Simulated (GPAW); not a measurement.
# ZnSe (Stilleite) (F-43m) in GPAW: further runs

The runs below take ZnSe (Stilleite) through single point, with PBE, LDA.

Program: GPAW 26.7.0. These are calculated values, not measurements. Logs are shortened: lines on timing, memory, paths and dates and some standing lists are left out, and cuts for length are marked. The log counts tension as positive stress, the text compression.

**Experimental background.**

“Alloy Disordering Effects on the Thermal Conductivity and Energy Gap Temperature Dependence of Cd1−xZnxSe Ternary Crystals Grown by the Bridgman Method”, 2023, pmc:10253836 reports, for a bulk crystal of ZnSe at 300 K: band gap 2.695 ± 0.003 eV (an exciton energy, a little under the gap).

The runs below are set against these values where they give the same quantity.

## (1) The crystal as given

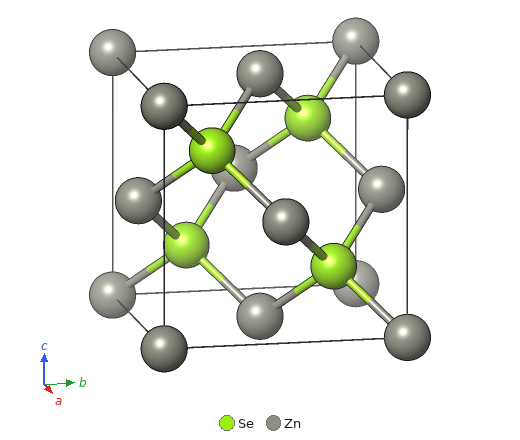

The structure, seen slightly off an axis (selenium green, zinc grey).

## (2) Single point, PBE

File run.py:

```python
from ase.dft.bandgap import bandgap
from ase.io import read, write
from ase.units import GPa
from gpaw import GPAW, PW

atoms = read('POSCAR')

calc = GPAW(mode=PW(600),
            xc='PBE',
            kpts={'size': (8, 8, 8), 'gamma': True},
            occupations={'name': 'methfessel-paxton', 'order': 0, 'width': 0.03},
            nbands=18,
            convergence={'density': 1e-05, 'energy': 1e-05},
            maxiter=150,
            txt='gpaw.txt')
atoms.calc = calc
energy = atoms.get_potential_energy()
forces = atoms.get_forces()
stress = atoms.get_stress()
calc.write('gs.gpw')
write('result.traj', atoms)
print(f'Energy: {energy:.6f} eV')
print('Forces (eV/A):')
print(forces.round(4))
print('Stress (GPa):', (stress / GPa).round(3))
print('Fermi level:', round(calc.get_fermi_level(), 4), 'eV')
print(f'Gap: {bandgap(calc)[0]:.4f} eV, direct: {bandgap(calc, direct=True)[0]:.4f} eV')
```

File POSCAR:

```
ZnSe
1.0
    0.0000000000      2.8338000000      2.8338000000
    2.8338000000      0.0000000000      2.8338000000
    2.8338000000      2.8338000000      0.0000000000
Se Zn
1 1
Direct
    0.7500000000      0.7500000000      0.7500000000
    0.0000000000      0.0000000000      0.0000000000
```

Potentials or basis: GPAW PAW data sets (gpaw-data 1.2.1), pw.

Started as:

```sh
OMP_NUM_THREADS=1 python run.py
```

gpaw.txt:

```text
__  _  _
 | _ |_)|_||  |
 |__||  | ||/\| - 26.7.0

Input parameters:
  mode=PW(ecut=600.0),
  convergence={'density': 1e-05, 'energy': 1e-05},
  kpts=MonkhorstPack(size=(8, 8, 8), gamma=True),
  maxiter=150,
  nbands=18,
  occupations=Occupations(name='methfessel-paxton', order=0, width=0.03),
  xc=XC(name='PBE')

Diagonalizing LCAO Hamiltonian
Converting LCAO to pw mode

                    Se

       Zn

Atoms  # Å, Bohr magnetons
|   | symbol |        x |        y |        z |    initial magnetic moments |
|---|--------|----------|----------|----------|-----------------------------|
| 0 |     Se | 4.250700 | 4.250700 | 4.250700 | ( 0.0000,  0.0000,  0.0000) |
| 1 |     Zn | 0.000000 | 0.000000 | 0.000000 | ( 0.0000,  0.0000,  0.0000) |

Unit cell  # Å
| periodic |        x |        y |        z |  lengths |    angles |
|----------|----------|----------|----------|----------|-----------|
|      yes | 0.000000 | 2.833800 | 2.833800 | 4.007598 | 60.000000 |
|      yes | 2.833800 | 0.000000 | 2.833800 | 4.007598 | 60.000000 |
|      yes | 2.833800 | 2.833800 | 0.000000 | 4.007598 | 60.000000 |

Number of symmetries: 24
Symmetry operations  # r_c * U_cc + t_c -> r_c
|    | kind |            matrix            |
|----|------|------------------------------|
|  0 |  E   |  1, 0, 0,  0, 1, 0,  0, 0, 1 |
|  1 |  σ   |  1, 0, 0,  0, 0, 1,  0, 1, 0 |
|  2 |  σ   |  1, 0,-1,  0, 1,-1,  0, 0,-1 |
|  3 |  C3  |  1, 0,-1,  0, 0,-1,  0, 1,-1 |
|  4 |  C3  |  1,-1, 0,  0,-1, 1,  0,-1, 0 |
|  5 |  σ   |  1,-1, 0,  0,-1, 0,  0,-1, 1 |
|  6 |  σ   |  0, 1, 0,  1, 0, 0,  0, 0, 1 |
|  7 |  C3  |  0, 1, 0,  0, 0, 1,  1, 0, 0 |
|  8 |  C2  |  0, 1,-1,  1, 0,-1,  0, 0,-1 |
|  9 |  S4  |  0, 1,-1,  0, 0,-1,  1, 0,-1 |
| 10 |  C3  |  0, 0, 1,  1, 0, 0,  0, 1, 0 |
| 11 |  σ   |  0, 0, 1,  0, 1, 0,  1, 0, 0 |
| 12 |  S4  |  0, 0,-1,  1, 0,-1,  0, 1,-1 |
| 13 |  C3  |  0, 0,-1,  0, 1,-1,  1, 0,-1 |
| 14 |  S4  |  0,-1, 1,  1,-1, 0,  0,-1, 0 |
| 15 |  C2  |  0,-1, 1,  0,-1, 0,  1,-1, 0 |
| 16 |  C3  |  0,-1, 0,  1,-1, 0,  0,-1, 1 |
| 17 |  S4  |  0,-1, 0,  0,-1, 1,  1,-1, 0 |
| 18 |  S4  | -1, 1, 0, -1, 0, 1, -1, 0, 0 |
| 19 |  C3  | -1, 1, 0, -1, 0, 0, -1, 0, 1 |
| 20 |  C3  | -1, 0, 1, -1, 1, 0, -1, 0, 0 |
| 21 |  S4  | -1, 0, 1, -1, 0, 0, -1, 1, 0 |
| 22 |  σ   | -1, 0, 0, -1, 1, 0, -1, 0, 1 |
| 23 |  C2  | -1, 0, 0, -1, 0, 1, -1, 1, 0 |

BZ-sampling:
  Number of BZ points: 512
  Number of IBZ points: 29

  Monkhorst-Pack size: [8, 8, 8]
  Monkhorst-Pack shift: [0.0625, 0.0625, 0.0625]

K-points  # in reciprocal-cell coordinates
|     |                                coordinates |     weight |
|-----|--------------------------------------------|------------|
|   0 | (  0.00000000,   0.00000000,   0.00000000) | 0.00195312 |
|   1 | (  0.12500000,   0.12500000,   0.00000000) | 0.01171875 |
|   2 | (  0.12500000,   0.12500000,   0.12500000) | 0.01562500 |
|   3 | (  0.25000000,   0.12500000,   0.12500000) | 0.02343750 |
|   4 | (  0.25000000,   0.25000000,   0.00000000) | 0.01171875 |
|   5 | (  0.25000000,   0.25000000,   0.12500000) | 0.04687500 |
|   6 | (  0.25000000,   0.25000000,   0.25000000) | 0.01562500 |
|   7 | (  0.37500000,   0.25000000,  -0.37500000) | 0.04687500 |
|   8 | (  0.37500000,   0.25000000,   0.12500000) | 0.04687500 |
|   9 | (  0.37500000,   0.25000000,   0.25000000) | 0.04687500 |
| ... |                                            |            |
|  28 | (  0.50000000,   0.50000000,   0.50000000) | 0.00781250 |

Plane wave coefficients: 1540
Cutoff: 600.0 eV

Spin-components: 1 (collinear spins)
Bands:           18
Projectors:      11
Spin-degeneracy: 2
Datatype:        complex128

Parallelization:
  kpt:    1
  domain: 1
  band:   1

Density:
  Valence electrons: 18.0
  Components: 1
  Grid points: [24 24 24]
  Charge: 0.0  # |e|

Potential:
  Grid points: [24 24 24]

species:
  Se:
    name:    Selenium
    Z:       34.0
    valence: 6
    core:    28
    charge:  0.0  # [|e|]
    compensation charges:
      type: gauss
      rc: 0.27  # [Å]
      lmax: 2
    cutoffs:
      filter: 1.77  # [Å]
      core: 2.67  # [Å]
    projectors
    | kind |    occ | energy [eV] | rcut [Å] |
    |------|--------|-------------|----------|
    |   4s |  2.000 |     -17.277 |    0.847 |
    |   4p |  4.000 |      -6.512 |    1.005 |
    |    s |        |       9.935 |    0.847 |
    |    p |        |      20.699 |    1.005 |
    |    d |        |       0.000 |    0.847 |

    Using partial waves for Se as LCAO basis

  Zn:
    name:    Zinc
    Z:       30.0
    valence: 12
    core:    18
    charge:  0.0  # [|e|]
    compensation charges:
      type: gauss
      rc: 0.37  # [Å]
      lmax: 2
    cutoffs:
      filter: 2.14  # [Å]
      core: 2.28  # [Å]
    projectors
    | kind |    occ | energy [eV] | rcut [Å] |
    |------|--------|-------------|----------|
    |   4s |  2.000 |      -5.977 |    1.286 |
    |   4p |  0.000 |      -1.117 |    1.270 |
    |   3d | 10.000 |     -10.142 |    1.180 |
    |    s |        |      21.234 |    1.286 |
    |    p |        |      26.095 |    1.270 |
    |    d |        |      17.070 |    1.180 |

    Using partial waves for Zn as LCAO basis

Reference energy: -114964.858784  # eV

eigensolver:
  PPCG
  Converge bands: occupied
  niter=2

density mixing:
  MSR1-Mixer
  Pratt-step length: 0.05
  Maximum mixing coefficient: 0.75
  Old densities: 10
  SVD Regularization: 0.005
  Good broyden scale: 1.0
  Trust region scale: 1.0
  Backstep threshold: 4.0
  History deletion threshold: 6.0
  Fourier metric: weight=20.0, sigma=0.015

occupation numbers:
  Methfessel-Paxton:
    width: 0.0300  # eV
    order: 0

poisson solver:
  ecut: 4800.0  # eV

xc functional:
  name: PBE with 2 nearest neighbor stencil

convergence criteria:
- Maximum integral of absolute [dens]ity change: 1e-05 electrons / valence electron
- Maximum [total energy] change in last 3 cyles: 1e-05 eV / valence electron
- Maximum integral of absolute [eigenst]ate change: 4e-08 eV^2 / valence electron
maximum number of iterations: 150

SCF iterations
|iter     | |      energy | eigst |  dens |
|---------|-|-------------|-------|-------|
|iter:   1| |   -6.339548 | -0.25 |       |
|iter:   2| |   -6.282171 | -2.22 | -1.24 |
|iter:   3| |   -6.100369 | -1.65 | -1.28 |
|iter:   4| |   -6.100329 | -2.63 | -1.83 |
|iter:   5| |   -6.101408 | -3.71 | -2.31 |
|iter:   6| |   -6.101380 | -4.25 | -2.93 |
|iter:   7| |   -6.101403c| -5.24 | -3.51 |
|iter:   8| |   -6.101407c| -6.03 | -3.93 |
|iter:   9| |   -6.101407c| -8.14c| -5.04c|

Converged in 9 steps
Energy contributions relative to reference atoms: (reference = -114964.858784)

Energy contributions:
  Kinetic:          13.004586
  Coulomb:         -11.065266
  Zero:             -0.038423
  External:          0.000000
  Xc:               -8.002304
  Entropy:          -0.000000
  Spinorbit:         0.000000
  ----------------------------
  Free energy:      -6.101407
  Extrapolated:     -6.101407

dipole moment: (-7.090447, -7.090447, -7.090447)  # |e|*Ang

Fermi level: 4.353
Eigenvalues  # (at kpt = [0.000, 0.000, 0.000])
| band index |      eig [eV] | occ [0-2] |
|------------|---------------|-----------|
|          0 |        -9.375 |     2.000 |
|          1 |        -2.645 |     2.000 |
|          2 |        -2.645 |     2.000 |
|          3 |        -2.645 |     2.000 |
|          4 |        -2.279 |     2.000 |
|          5 |        -2.279 |     2.000 |
|          6 |         3.872 |     2.000 |
|          7 |         3.872 |     2.000 |
|          8 |         3.872 |     2.000 |
|          9 |         5.170 |     0.000 |
|         10 |         9.684 |     0.000 |
|         11 |         9.684 |     0.000 |
|         12 |         9.684 |     0.000 |
|         13 |        13.831 |     0.000 |
|         14 |        15.345 |     0.000 |
|         15 |        15.345 |     0.000 |
|         16 |        16.945 |     0.000 |
|         17 |        16.945 |     0.000 |

Gap: 1.298 eV
Transition (v -> c):
  (s=0, k=0, n=8, [0.00, 0.00, 0.00]) -> (s=0, k=0, n=9, [0.00, 0.00, 0.00])
No difference between direct/indirect transitions

Forces  # eV/Ang
|       x |       y |        z |
|---------|---------|----------|
| 0.00000 | 0.00000 |  0.00000 |  # Se   0
| 0.00000 | 0.00000 | -0.00000 |  # Zn   1

Stress tensor  # eV/Ang^3
|         x |         y |         z |
|-----------|-----------|-----------|
| -0.013034 | -0.000000 |  0.000000 |
| -0.000000 | -0.013034 | -0.000000 |
|  0.000000 | -0.000000 | -0.013034 |

# Writing to gs.gpw (mode='')
```

It took 13 s on 1 thread of Arm Neoverse V2, shared host; peak memory 0.16 GiB.

Results:

| Quantity | Value |
| --- | --- |
| Free energy | -6.1014 eV |
| Pressure | 2.1 GPa |
| Band gap on the k mesh | 1.30 eV, direct |

Levels at points of the mesh, in eV from the valence-band top:
```csv
k point,band 7,band 8,band 9,band 10,band 11,band 12
"(0.00, 0.00, 0.00)",0.00,0.00,0.00,1.30,5.81,5.81
"(0.50, 0.50, 0.00)",-4.74,-2.18,-2.18,2.99,3.47,10.73
"(0.50, 0.50, 0.50)",-5.22,-0.87,-0.87,2.55,6.39,6.39
```

## (3) Single point, LDA

Edit run.py of step 2 so:

```diff
@@ -5,8 +5,8 @@
 
-atoms = read('POSCAR')
+atoms = read('ZnSe.xyz')
 
 calc = GPAW(mode=PW(600),
-            xc='PBE',
+            xc='LDA',
             kpts={'size': (8, 8, 8), 'gamma': True},
-            occupations={'name': 'methfessel-paxton', 'order': 0, 'width': 0.03},
+            occupations={'name': 'methfessel-paxton', 'order': 0, 'width': 0.1},
             nbands=18,
```

File ZnSe.xyz:

```xyz
2
Lattice="0.0000000000 2.8338000000 2.8338000000 2.8338000000 0.0000000000 2.8338000000 2.8338000000 2.8338000000 0.0000000000" Properties=species:S:1:pos:R:3 pbc="T T T"
Se     4.2507000000      4.2507000000      4.2507000000
Zn     0.0000000000      0.0000000000      0.0000000000
```

Potentials or basis: the program's PAW data sets (release 1.2.1) made for this functional, pw.

Started as:

```sh
OMP_NUM_THREADS=1 python run.py
```

gpaw.txt:

```text
__  _  _
 | _ |_)|_||  |
 |__||  | ||/\| - 26.7.0

Input parameters:
  mode=PW(ecut=600.0),
  convergence={'density': 1e-05, 'energy': 1e-05},
  kpts=MonkhorstPack(size=(8, 8, 8), gamma=True),
  maxiter=150,
  nbands=18,
  occupations=Occupations(name='methfessel-paxton', order=0, width=0.1),
  xc=XC(name='LDA')

Diagonalizing LCAO Hamiltonian
Converting LCAO to pw mode

                    Se

       Zn

Atoms  # Å, Bohr magnetons
|   | symbol |        x |        y |        z |    initial magnetic moments |
|---|--------|----------|----------|----------|-----------------------------|
| 0 |     Se | 4.250700 | 4.250700 | 4.250700 | ( 0.0000,  0.0000,  0.0000) |
| 1 |     Zn | 0.000000 | 0.000000 | 0.000000 | ( 0.0000,  0.0000,  0.0000) |

Unit cell  # Å
| periodic |        x |        y |        z |  lengths |    angles |
|----------|----------|----------|----------|----------|-----------|
|      yes | 0.000000 | 2.833800 | 2.833800 | 4.007598 | 60.000000 |
|      yes | 2.833800 | 0.000000 | 2.833800 | 4.007598 | 60.000000 |
|      yes | 2.833800 | 2.833800 | 0.000000 | 4.007598 | 60.000000 |

Number of symmetries: 24
Symmetry operations  # r_c * U_cc + t_c -> r_c
|    | kind |            matrix            |
|----|------|------------------------------|
|  0 |  E   |  1, 0, 0,  0, 1, 0,  0, 0, 1 |
|  1 |  σ   |  1, 0, 0,  0, 0, 1,  0, 1, 0 |
|  2 |  σ   |  1, 0,-1,  0, 1,-1,  0, 0,-1 |
|  3 |  C3  |  1, 0,-1,  0, 0,-1,  0, 1,-1 |
|  4 |  C3  |  1,-1, 0,  0,-1, 1,  0,-1, 0 |
|  5 |  σ   |  1,-1, 0,  0,-1, 0,  0,-1, 1 |
|  6 |  σ   |  0, 1, 0,  1, 0, 0,  0, 0, 1 |
|  7 |  C3  |  0, 1, 0,  0, 0, 1,  1, 0, 0 |
|  8 |  C2  |  0, 1,-1,  1, 0,-1,  0, 0,-1 |
|  9 |  S4  |  0, 1,-1,  0, 0,-1,  1, 0,-1 |
| 10 |  C3  |  0, 0, 1,  1, 0, 0,  0, 1, 0 |
| 11 |  σ   |  0, 0, 1,  0, 1, 0,  1, 0, 0 |
| 12 |  S4  |  0, 0,-1,  1, 0,-1,  0, 1,-1 |
| 13 |  C3  |  0, 0,-1,  0, 1,-1,  1, 0,-1 |
| 14 |  S4  |  0,-1, 1,  1,-1, 0,  0,-1, 0 |
| 15 |  C2  |  0,-1, 1,  0,-1, 0,  1,-1, 0 |
| 16 |  C3  |  0,-1, 0,  1,-1, 0,  0,-1, 1 |
| 17 |  S4  |  0,-1, 0,  0,-1, 1,  1,-1, 0 |
| 18 |  S4  | -1, 1, 0, -1, 0, 1, -1, 0, 0 |
| 19 |  C3  | -1, 1, 0, -1, 0, 0, -1, 0, 1 |
| 20 |  C3  | -1, 0, 1, -1, 1, 0, -1, 0, 0 |
| 21 |  S4  | -1, 0, 1, -1, 0, 0, -1, 1, 0 |
| 22 |  σ   | -1, 0, 0, -1, 1, 0, -1, 0, 1 |
| 23 |  C2  | -1, 0, 0, -1, 0, 1, -1, 1, 0 |

BZ-sampling:
  Number of BZ points: 512
  Number of IBZ points: 29

  Monkhorst-Pack size: [8, 8, 8]
  Monkhorst-Pack shift: [0.0625, 0.0625, 0.0625]

K-points  # in reciprocal-cell coordinates
|     |                                coordinates |     weight |
|-----|--------------------------------------------|------------|
|   0 | (  0.00000000,   0.00000000,   0.00000000) | 0.00195312 |
|   1 | (  0.12500000,   0.12500000,   0.00000000) | 0.01171875 |
|   2 | (  0.12500000,   0.12500000,   0.12500000) | 0.01562500 |
|   3 | (  0.25000000,   0.12500000,   0.12500000) | 0.02343750 |
|   4 | (  0.25000000,   0.25000000,   0.00000000) | 0.01171875 |
|   5 | (  0.25000000,   0.25000000,   0.12500000) | 0.04687500 |
|   6 | (  0.25000000,   0.25000000,   0.25000000) | 0.01562500 |
|   7 | (  0.37500000,   0.25000000,  -0.37500000) | 0.04687500 |
|   8 | (  0.37500000,   0.25000000,   0.12500000) | 0.04687500 |
|   9 | (  0.37500000,   0.25000000,   0.25000000) | 0.04687500 |
| ... |                                            |            |
|  28 | (  0.50000000,   0.50000000,   0.50000000) | 0.00781250 |

Plane wave coefficients: 1540
Cutoff: 600.0 eV

Spin-components: 1 (collinear spins)
Bands:           18
Projectors:      11
Spin-degeneracy: 2
Datatype:        complex128

Parallelization:
  kpt:    1
  domain: 1
  band:   1

Density:
  Valence electrons: 18.0
  Components: 1
  Grid points: [24 24 24]
  Charge: 0.0  # |e|

Potential:
  Grid points: [24 24 24]

species:
  Se:
    name:    Selenium
    Z:       34.0
    valence: 6
    core:    28
    charge:  0.0  # [|e|]
    compensation charges:
      type: gauss
      rc: 0.27  # [Å]
      lmax: 2
    cutoffs:
      filter: 1.77  # [Å]
      core: 2.67  # [Å]
    projectors
    | kind |    occ | energy [eV] | rcut [Å] |
    |------|--------|-------------|----------|
    |   4s |  2.000 |     -17.472 |    0.847 |
    |   4p |  4.000 |      -6.656 |    1.005 |
    |    s |        |       9.739 |    0.847 |
    |    p |        |      20.555 |    1.005 |
    |    d |        |       0.000 |    0.847 |

    Using partial waves for Se as LCAO basis

  Zn:
    name:    Zinc
    Z:       30.0
    valence: 12
    core:    18
    charge:  0.0  # [|e|]
    compensation charges:
      type: gauss
      rc: 0.37  # [Å]
      lmax: 2
    cutoffs:
      filter: 2.14  # [Å]
      core: 2.28  # [Å]
    projectors
    | kind |    occ | energy [eV] | rcut [Å] |
    |------|--------|-------------|----------|
    |   4s |  2.000 |      -6.218 |    1.286 |
    |   4p |  0.000 |      -1.230 |    1.270 |
    |   3d | 10.000 |     -10.426 |    1.180 |
    |    s |        |      20.994 |    1.286 |
    |    p |        |      25.981 |    1.270 |
    |    d |        |      16.786 |    1.180 |

    Using partial waves for Zn as LCAO basis

Reference energy: -114805.075344  # eV

eigensolver:
  PPCG
  Converge bands: occupied
  niter=2

density mixing:
  MSR1-Mixer
  Pratt-step length: 0.05
  Maximum mixing coefficient: 0.75
  Old densities: 10
  SVD Regularization: 0.005
  Good broyden scale: 1.0
  Trust region scale: 1.0
  Backstep threshold: 4.0
  History deletion threshold: 6.0
  Fourier metric: weight=20.0, sigma=0.015

occupation numbers:
  Methfessel-Paxton:
    width: 0.1000  # eV
    order: 0

poisson solver:
  ecut: 4800.0  # eV

xc functional:
  name: None

convergence criteria:
- Maximum integral of absolute [dens]ity change: 1e-05 electrons / valence electron
- Maximum [total energy] change in last 3 cyles: 1e-05 eV / valence electron
- Maximum integral of absolute [eigenst]ate change: 4e-08 eV^2 / valence electron
maximum number of iterations: 150

SCF iterations
|iter     | |      energy | eigst |  dens |
|---------|-|-------------|-------|-------|
|iter:   1| |   -7.697409 | -0.23 |       |
|iter:   2| |   -7.638795 | -2.19 | -1.26 |
|iter:   3| |   -7.449243 | -1.69 | -1.31 |
|iter:   4| |   -7.444982 | -2.81 | -1.85 |
|iter:   5| |   -7.445078 | -4.30 | -2.36 |
|iter:   6| |   -7.445064c| -5.04 | -3.29 |
|iter:   7| |   -7.445069c| -6.37 | -3.70 |
|iter:   8| |   -7.445070c| -7.25 | -4.15 |
|iter:   9| |   -7.445070c| -8.07c| -5.48c|

Converged in 9 steps
Energy contributions relative to reference atoms: (reference = -114805.075344)

Energy contributions:
  Kinetic:           9.770171
  Coulomb:          -8.367325
  Zero:             -0.024483
  External:          0.000000
  Xc:               -8.823433
  Entropy:          -0.000000
  Spinorbit:         0.000000
  ----------------------------
  Free energy:      -7.445070
  Extrapolated:     -7.445070

dipole moment: (-7.150819, -7.150819, -7.150819)  # |e|*Ang

Fermi level: 3.953
Eigenvalues  # (at kpt = [0.000, 0.000, 0.000])
| band index |      eig [eV] | occ [0-2] |
|------------|---------------|-----------|
|          0 |        -9.758 |     2.000 |
|          1 |        -3.076 |     2.000 |
|          2 |        -3.076 |     2.000 |
|          3 |        -3.076 |     2.000 |
|          4 |        -2.717 |     2.000 |
|          5 |        -2.717 |     2.000 |
[... 10 lines left out ...]
|         16 |        16.452 |     0.000 |
|         17 |        16.452 |     0.000 |

Gap: 1.045 eV
Transition (v -> c):
  (s=0, k=0, n=8, [0.00, 0.00, 0.00]) -> (s=0, k=0, n=9, [0.00, 0.00, 0.00])
No difference between direct/indirect transitions

Forces  # eV/Ang
|        x |       y |        z |
|----------|---------|----------|
|  0.00000 | 0.00000 |  0.00000 |  # Se   0
| -0.00000 | 0.00000 | -0.00000 |  # Zn   1

Stress tensor  # eV/Ang^3
|         x |        y |         z |
|-----------|----------|-----------|
|  0.022647 | 0.000000 | -0.000000 |
|  0.000000 | 0.022647 |  0.000000 |
| -0.000000 | 0.000000 |  0.022647 |

# Writing to gs.gpw (mode='')
```

Wall time 12 s (1 thread of Arm Neoverse V2, shared host); peak memory 0.15 GiB.

What came out:

```
Free energy            : -7.4451 eV
Pressure               : -3.6 GPa
Band gap on the k mesh : 1.04 eV, direct
```

[end of part 1 of 2]
